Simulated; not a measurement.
# Single-point calculation of HfS2 (part 1 of 2)

System: HfS2 (slab, 18 atoms in the cell).
Method: DFT PBEsol, scalar-relativistic, plane waves, PAW, no spin polarisation.

The structure derives from a Materials Project entry. It belongs to a series of runs on one base structure; here: (1 0 2) slab cut from the bulk. Figures and captions count atoms from 1; the log counts them from 0 in places.

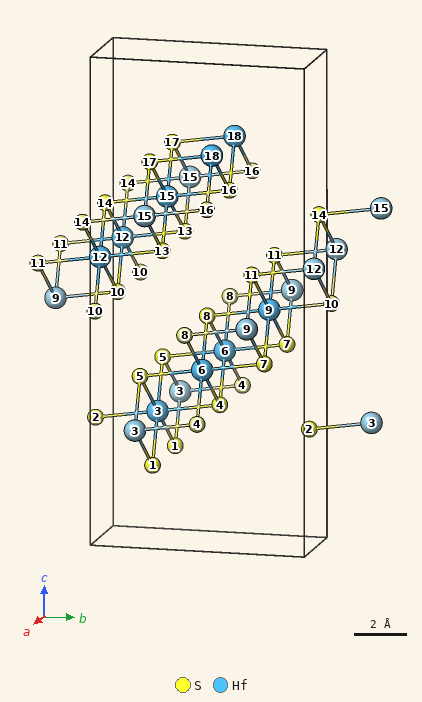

The structure (ball-and-stick view of the cell of the calculation, with the vacuum cut short, seen slightly off an axis; neighbours outside the cell are drawn fainter; atoms are numbered from 1 in the order of the input). An atom can appear more than once, as a periodic image.

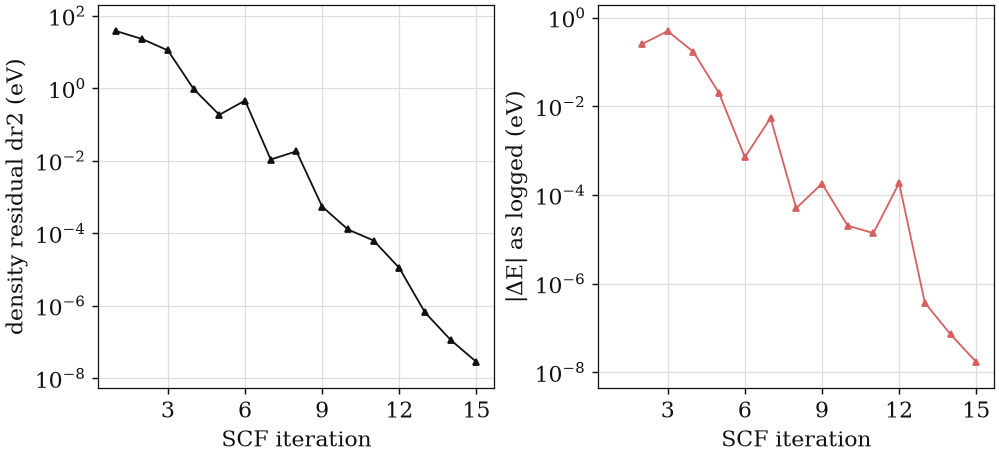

Convergence of the self-consistent field: density residual dr2 and size of the energy change against the SCF iteration. The residual comes down, with one marked jump up, by a factor of about 2.5, at step 6.

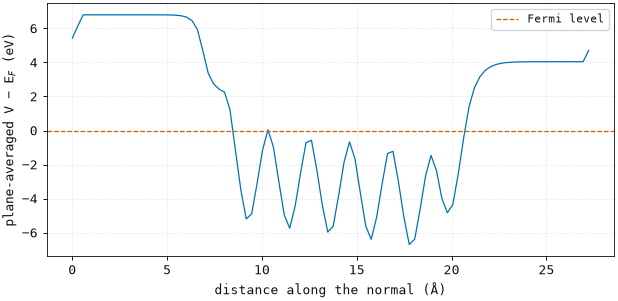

Plane average of the electrostatic potential energy of an electron across the cell, from the Fermi level. The vacuum level lies 4.04 eV above the Fermi level on the upper side and 6.80 eV on the lower.

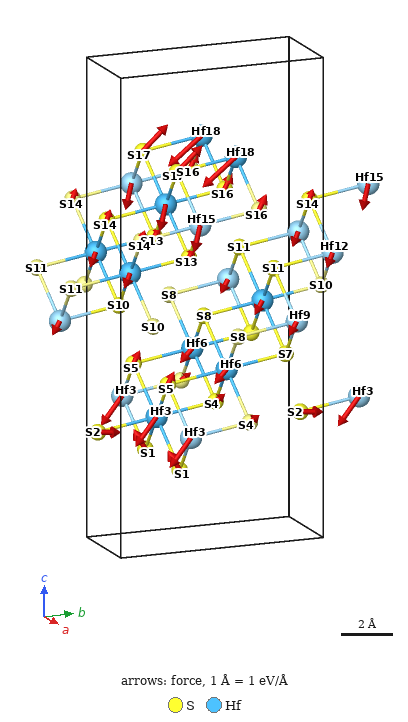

Forces on the atoms as red arrows (ball-and-stick view of the cell of the calculation, with the vacuum cut short, seen slightly off an axis; neighbours outside the cell are drawn fainter; atoms are numbered from 1 in the order of the input). The largest act on Hf18 (1.81 eV/Å); S17 (1.47 eV/Å); Hf3 (1.46 eV/Å); Hf15 (1.11 eV/Å), among others. The geometry is not a stationary point of this energy.

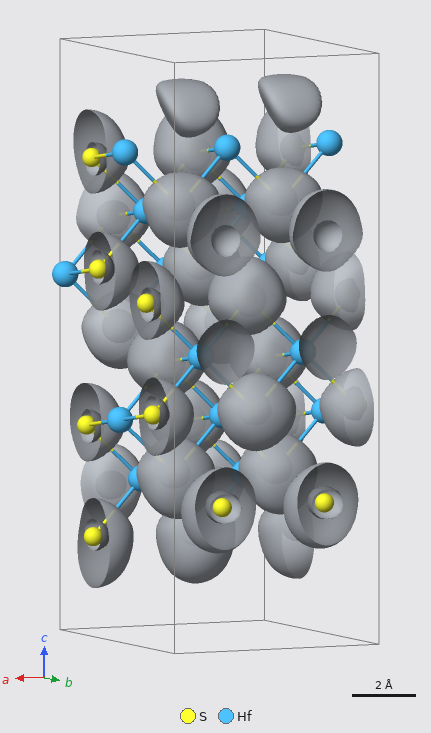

Isosurface of the electron localisation function at 0.7 (grey), seen at an oblique angle. Core shells and regions of very low density are left out. Sticks mark near contacts. Profiles from the grid: Hf–S (2.53 Å): the ELF is about 0.40 at the midpoint; no shared pair; the contact is polar. The plotted fields are those of the smooth pseudo-waves, so they aren't physical inside the PAW spheres.

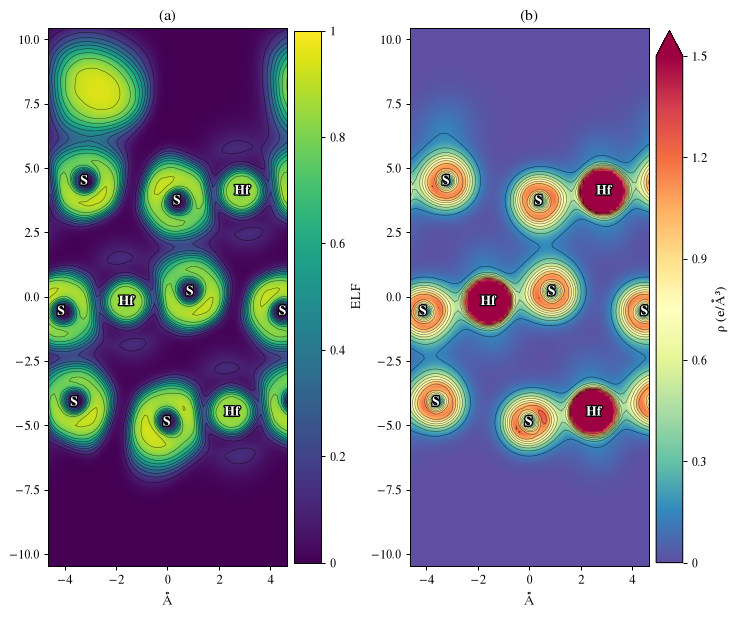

(a) ELF; (b) valence charge density (pseudo) on the (100) plane of the calculation cell, a cut from vacuum to vacuum. The section cuts through S and Hf sites. Hf–S (2.53 Å): ρ is about 0.49 e/Å³ halfway; the ELF is about 0.45 at the midpoint (a polar contact without a shared pair, in a metal). The density dies away to nearly zero in the vacuum. The strong features right at Hf lie inside the PAW spheres (semicore, d or f shells) and say nothing about bonding.

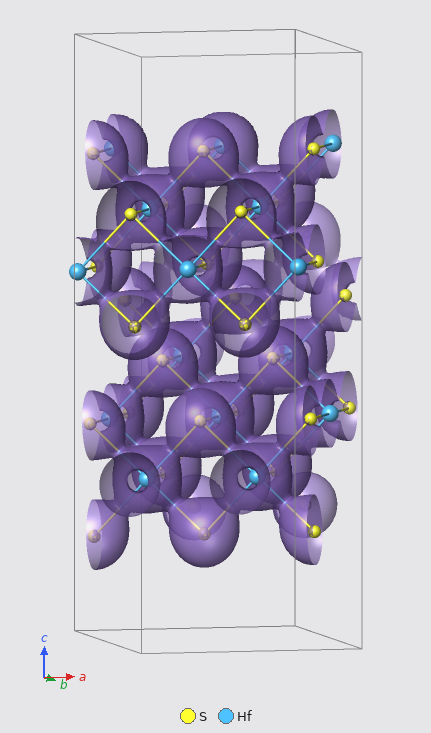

Isosurface of the valence electron density at 0.4 e/Å³ (purple), seen at an oblique angle. Sticks mark near contacts. At this value the density is joined into chains; it holds about 80 % of the electrons treated as valence (semicore included). On the grid the lowest density along these lines, outside the cores, is 0.47 e/Å³ (Hf–S, 2.53 Å).

The input and output of the run follow.

Input file
```yaml
crystal:
  lattice:
    - [3.5922573142, 0.0, 0.0]
    - [0.0, 8.6064923829, 0.0]
    - [0.0, 0.0, 27.5115988785]
  atoms:
    - { symbol: S, position: [0.0, 0.2905928979, 0.272612291] }
    - { symbol: S, position: [0.5, 0.9707277685, 0.3227592078] }
    - { symbol: Hf, position: [0.5, 0.2613206664, 0.3367495639] }
    - { symbol: S, position: [0.5, 0.5519135643, 0.35073992] }
    - { symbol: S, position: [0.0, 0.2320484349, 0.4008868368] }
    - { symbol: Hf, position: [0.0, 0.5226413328, 0.4148771929] }
    - { symbol: S, position: [0.0, 0.8132342308, 0.4288675491] }
    - { symbol: S, position: [0.5, 0.4933691013, 0.4790144658] }
    - { symbol: Hf, position: [0.5, 0.7839619992, 0.4930048219] }
    - { symbol: S, position: [0.5, 0.0745548972, 0.5069951781] }
    - { symbol: S, position: [0.0, 0.7546897677, 0.5571420948] }
    - { symbol: Hf, position: [0.0, 0.0452826657, 0.5711324509] }
    - { symbol: S, position: [0.0, 0.3358755636, 0.5851228071] }
    - { symbol: S, position: [0.5, 0.0160104341, 0.6352697238] }
    - { symbol: Hf, position: [0.5, 0.3066033321, 0.64926008] }
    - { symbol: S, position: [0.5, 0.59719623, 0.6632504361] }
    - { symbol: S, position: [0.0, 0.2773311006, 0.7133973528] }
    - { symbol: Hf, position: [0.0, 0.5679239985, 0.727387709] }
basis:
  ecutwfc: 420
kpoints:
  mp_grid: { grid: [7, 3, 1] }
hamiltonian:
  xc: pbesol
scf:
  occupations: { method: gaussian, width: 0.05 }
output:
  forces: true
  stress: true
  eigenvalues: true
  write_density: true
  write_potential: true
  elf: true
  volumetric_format: npy
efield:
  axis: 3
  dipole_correction: true
  ramp_width: 0.04
```

Launch command:
```bash
dft run input.yaml --threads 2 --pin off --max-ram 5120MiB --backend cpu --events-out ev --progress --plain --runs-dir out
```

The program's output
```
Engine: dft, x86_64-unknown-linux-gnu
Pseudopotentials: kind: paw
Pseudopotential: S, paw, valence charge 6, recommended cutoff 420 eV (normal), S.paw
Pseudopotential: Hf, paw, valence charge 26, recommended cutoff 420 eV (normal), Hf.paw
Functional definition: PBEsol
  exchange = pbesol_x
  correlation = pbesol_c
Crystal: 18 atoms, lattice volume = 850.569 Å³
Basis set: ecut = 420 eV, 16523 PW (Γ), exchange–correlation on 50×120×384 points (8 copies of the dense FFT grid, shifted against one another)
Bands: 137, of which v1, the nominal top of the filled ones, is band 114 counted from 1 (113 counted from 0)
Symmetry: 2 space group operations
Space group: Pm (ITA 6), of the structure as read, at distance tolerance 9.5e-5 Å
k-points: 8 of 21 (time reversal used)
Non-local potential: S, projectors of the file, l = 0: 2, l = 1: 2, l = 2: 2
Non-local potential: Hf, projectors of the file, l = 0: 3, l = 1: 2, l = 2: 2, l = 3: 3
PAW form: soft (Blöchl's): semilocal exchange-correlation on the pseudo side does not see the compensation charge
PAW frozen core: S, regenerated for the run's functional, and the local potential with it (the file was generated under x = pbe(κ = 0.804, μ = 0.2195149727645171), c = pbe(β = 0.06672455060314922))
PAW frozen core: Hf, regenerated for the run's functional, and the local potential with it (the file was generated under x = pbe(κ = 0.804, μ = 0.2195149727645171), c = pbe(β = 0.06672455060314922))
PAW one-centre angular grid: S, 110 points (default); XC on 64 Gauss nodes
PAW one-centre angular grid: Hf, 590 points (default); XC on 64 Gauss nodes
Initial density: superposition of atomic densities (neutral atoms: chi_scale 0, normalization atom), corrected by the library's trained network
Initial wavefunctions: pseudopotential atomic-orbital guess
Functional: x = pbesol(κ = 0.804, μ = 0.12345679012345678), c = pbesol(β = 0.046)
```

Time and hardware: the PBEsol single point behind this (18 atoms in its input) took 81 s on 2 threads of Intel Xeon at 2.7 GHz, with a peak memory of 1.8 GiB. The host was shared, so the time is rough. The program was a development build.
